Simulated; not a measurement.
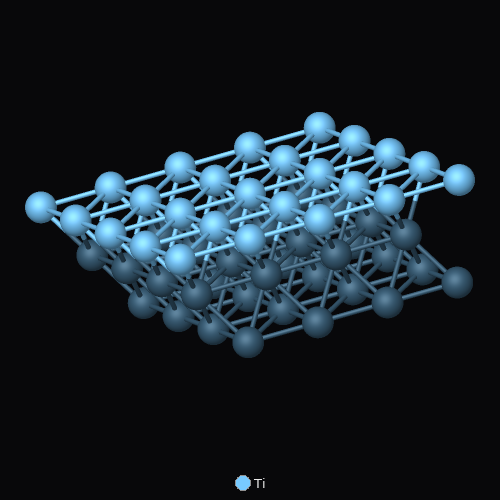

The system is Cl on a Ti(111) slab cut from the Fm-3m phase, its upper half relaxed before the scan (12 atoms of substrate and one adsorbate in a 2 × 2 cell); the picture shows it without the atoms that are moved over the map. Cl is moved over the surface cell; relaxed at each place: the height of the adsorbate's atoms; substrate rigid; the origin of the map has the adsorbate above Ti9. Places are given modulo a cell vector. The map is drawn in real space over the plane of the surface. The grid has 6 × 6 points; 10 points were computed and 26 follow by symmetry. Places are given in fractions of the 1 × 1 surface cell. All energies are given in eV relative to the lowest grid point. All numbers below come from DFT PBE, scalar-relativistic, plane waves, PAW. Settings: cutoff 420 eV, k-mesh 6×6×1, gaussian smearing 0.1 eV, no spin polarisation.

Range: position of Cl13 along the first surface vector from 0.000 to 0.833; position of Cl13 along the second surface vector from 0.000 to 0.833.

Question: What will the energy surface look like?

Answer: The lowest grid point is at a threefold hollow over a third-layer Ti atom, (4/6, 2/6) of the cell vectors. A higher local minimum lies near a threefold hollow over a second-layer Ti atom, (2/6, 4/6) of the cell vectors (0.09 eV above the lowest at that grid point). The highest grid point, the top site over a surface Ti atom, (0/6, 0/6) of the cell vectors, lies 0.85 eV above the lowest. On the interpolated surface the easiest way out of the lowest well to the well at a threefold hollow over a second-layer Ti atom, (2/6, 4/6) of the cell vectors passes a barrier of about 0.16 eV. At the lowest point the adsorbate has 3 Ti at 2.49 Å as nearest neighbours, at the highest 1 Ti at 2.27 Å. Its relaxed height above the top atom is 1.84 Å at the lowest and 2.27 Å at the highest point.

```
second ↓, first →   0/6   1/6   2/6   3/6   4/6   5/6
              5/6  0.75  0.56  0.22  0.22  0.56  0.75
              4/6  0.44  0.22  0.09  0.22  0.44  0.54
              3/6  0.16  0.22  0.22  0.16  0.17  0.17
              2/6  0.44  0.56  0.44  0.17  0.00  0.17
              1/6  0.75  0.75  0.54  0.17  0.17  0.54
              0/6  0.85  0.75  0.44  0.16  0.44  0.75
```

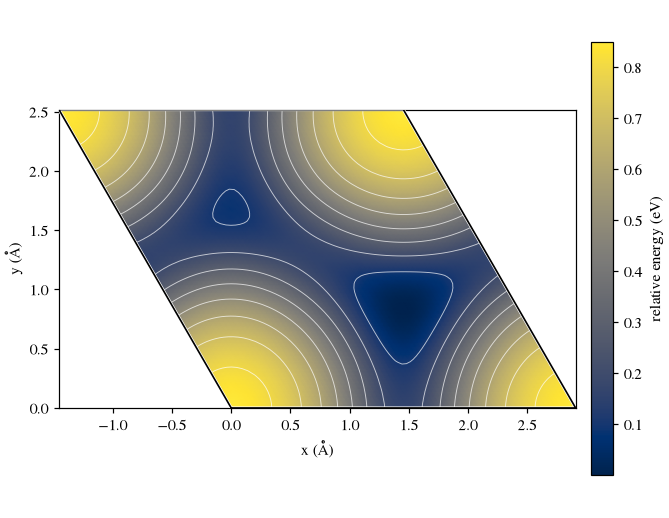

The picture shows a smooth colour map with a few white contour lines, the outline of one cell of the plane. Between grid points the surface is interpolated.

The whole map (10 points run) took 9.1 min on 2 threads of Intel(R) Xeon(R) 6975P-C (Granite Rapids) (shared host).

PAW datasets: the set soft_1.
